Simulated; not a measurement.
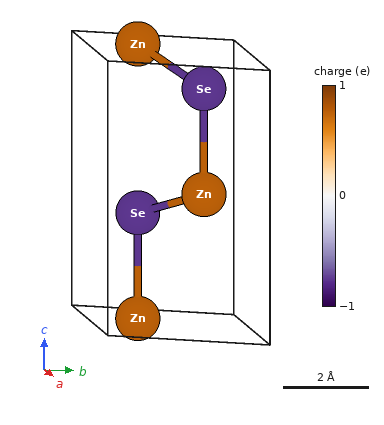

Ball-and-stick representation of a periodic structure, projected slightly off an axis. The simulation cell is outlined; an atom on or near a face, edge or corner is repeated at each equivalent position. The atoms of this ZnSe cell are coloured by their Bader charge.

Method used: DFT, PAW plane waves, PBE. It ran with plane-wave cutoff 420 eV, a 7×7×4 sampling of the Brillouin zone, Fermi-Dirac smearing of 0.1 eV, no spin polarisation.

Who donates electrons here and who accepts them?

Answer. Most positive: Zn; most negative: Se. Charges: about Zn +0.8 e; Se -0.8 e.

What is drawn is a structure as deposited in the Crystallography Open Database, scaled to 104.6 % of the listed volume; it hasn't been relaxed. It went into a calculation with the program.

Time and hardware: the run behind this (4 atoms in its input) took 38 s (wall time) on one thread (processor not recorded). The program was a development build.
